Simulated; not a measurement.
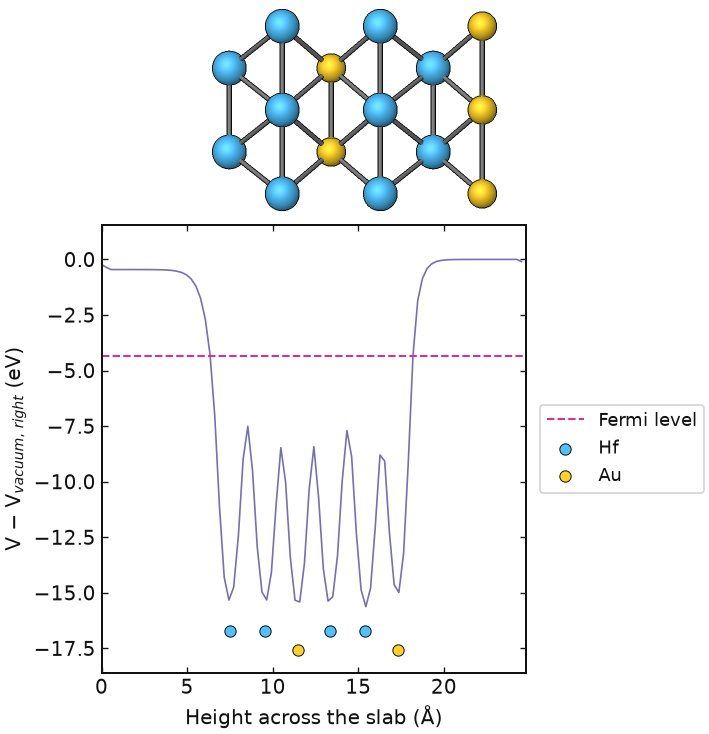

Plane-averaged electrostatic potential energy of an electron across the slab; circles at the bottom mark the heights of the atoms. The structure is drawn too. System: a (001) slab cut from Hf2Au (I4/mmm), unrelaxed, ended by Au above and Hf below, 6 atoms in the cell. Computed with an electronic-structure code: DFT PBE, scalar-relativistic, plane waves, PAW, no spin polarisation, 11×11×1 k mesh, 420 eV cutoff.

The work function is 4.36 eV at the right face and 3.90 eV at the left. The vacuum level is 0.46 eV higher at the right than at the left, so the slab carries a dipole along its normal; the ramp in the vacuum, at or near the edge of the plot, is the dipole correction that keeps each side flat. The outermost atoms are 9.8 Å apart, which leaves 15.0 Å of vacuum in a cell 24.8 Å high.

The atoms aren't at rest in this cell (largest force 0.8 eV/Å), so the relaxed material can differ. Spin-orbit coupling is left out, which matters for Au and Hf.

Time and hardware: the PBE single point behind this (6 atoms in its input) took 32 s on 2 threads of Arm Neoverse V1, with a peak memory of 0.73 GiB. The host was shared with other jobs. The program was a development build.
